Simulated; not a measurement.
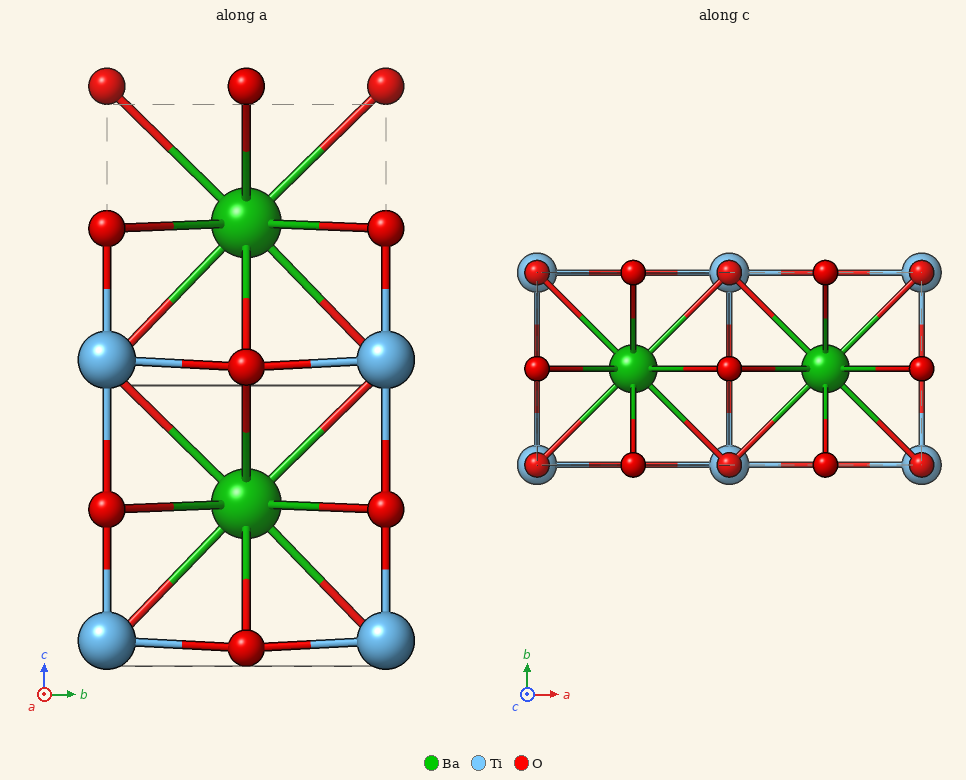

Shown here is a ball-and-stick view of the crystal, taken along the a axis and along the c axis. The structure is repeated 2×1×2 times; solid lines mark one conventional unit cell.

BaTiO₃, space group P4mm (No. 99), a = 3.96 Å, b = 3.96 Å, c = 3.98 Å, α = 90.00°, β = 90.00°, γ = 90.00°.

Electronic-structure method: unnamed code, DFT PBEsol, scalar-relativistic, plane waves, PAW. Parameters: plane-wave cutoff 420 eV, k-points on an 8×8×8 grid, Gaussian smearing of 0.02 eV, no spin polarisation.

Does it come out as a metal, or with a gap?

A semiconductor at this level, with a gap of 1.86 eV on the k-mesh (the true edges may lie between mesh points, so the gap can be somewhat smaller).

Its origin is a structure listed in the Materials Project. The cell was then strained or its atoms displaced on purpose. The atoms were relaxed in a fixed cell with DFT PBEsol, scalar-relativistic, plane waves, PAW.

The PBEsol relaxation behind this (5 atoms in its input) needed 38 s of wall time on one thread of Intel Xeon 6975P-C (Granite Rapids), with a peak memory of 0.51 GiB. The host was shared with other jobs. The program was a development build.
